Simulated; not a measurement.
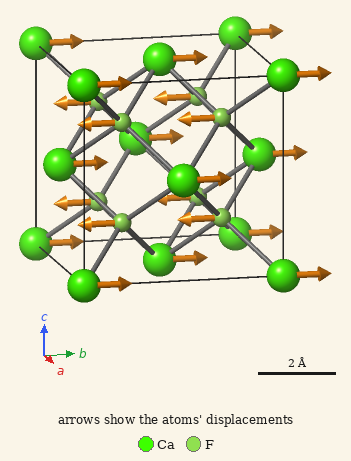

The lowest optical mode of crystalline CaF2 relaxed at 2 GPa, space group Fm-3m (No. 225), at the zone centre. The orange arrows are the displacements of the atoms (eigenvector over the root of the mass), of arbitrary overall length and sign. A ball-and-stick model of the conventional cell (4 times the calculation's cell), seen slightly off an axis. Lengths and directions refer to the drawn axes.

Theory: DFT PBEsol, scalar-relativistic, plane waves, PAW.

The input:
```yaml
crystal:
  lattice:
    - [0.0, 2.6905313911, 2.6905313911]
    - [2.6905313911, 0.0, 2.6905313911]
    - [2.6905313911, 2.6905313911, 0.0]
  atoms:
    - { symbol: Ca, position: [0.0, 0.0, 0.0] }
    - { symbol: F, position: [0.25, 0.25, 0.25] }
    - { symbol: F, position: [0.75, 0.75, 0.75] }
basis:
  ecutwfc: 420
kpoints:
  mp_grid: { grid: [8, 8, 8] }
hamiltonian:
  xc: pbesol
scf:
  occupations: { method: fixed }
output:
  eigenvalues: true
phonons:
  method: dfpt
  dielectric: true
  rigid_motions: translations
  eigenvectors: true
```

Command:
```bash
dft run input.yaml --threads 1 --pin off --max-ram 1228MiB --backend cpu --events-out ev --progress --plain --runs-dir out
```

Frequencies are those without the non-analytic (LO–TO) term.

Q: Is the structure stable against all modes at this point?

A: Yes: this softest mode has a real frequency, and so have all others here. That speaks for this wave vector alone: the rest of the zone isn't judged here. This is the T₁u mode (triply degenerate; one member of the set is drawn) at 7.92 THz, the lowest optical level, infrared-active by symmetry. The F sublattice moves against the Ca sublattice, along b; the kinetic energy is shared as F 51 %, Ca 49 %. Its infrared intensity is 20 (D/Å)²/amu for the set. The value is the transverse one; the longitudinal partner lies at 476 cm⁻¹.

Run time: the PBEsol phonon run behind this took 53 s of wall time on one thread (processor not recorded). The program was a development build.
